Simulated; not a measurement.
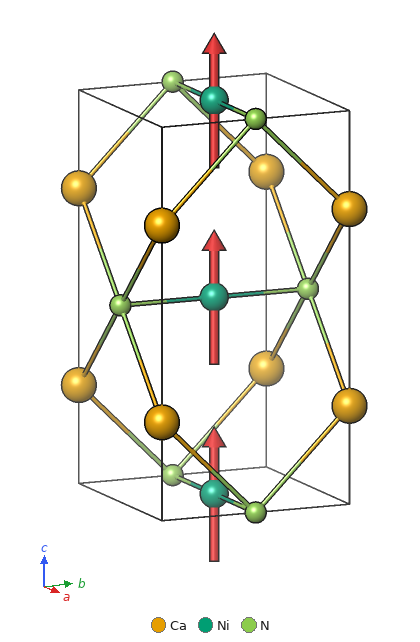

We look at a ball-and-stick model of the crystal slightly off an axis. Thin lines show the simulation cell, with boundary atoms drawn in all their periodic places. Arrows are the site magnetic moments above 0.25 μB (those induced on non-metal atoms are left out); longer means larger, and red and blue are up and down (without spin-orbit coupling the axis itself is arbitrary).

This is the lowest state found for CaNiN. Computational set-up: DFT, PAW plane waves, HSE06, an energy cutoff of 420 eV, k-point mesh 5×5×3, Fermi-Dirac smearing of 0.1 eV, collinear spins.

### Name the magnetic order and give the moments.

Ferromagnetic (within this cell). Site moments: 2 Ni +0.8 μB. The net spin moment of the whole cell is 2.0 μB, including what lies between the atoms and on sites without an arrow.

About the cell: it is a structure as deposited in the Crystallography Open Database, scaled to 101.3 % of the listed volume, and it is unrelaxed. It was run through an electronic-structure code as a DFT input.

Time and hardware: the run behind this (6 atoms in its input) took 2.4 min on 2 threads (processor not recorded). The program was a development build.
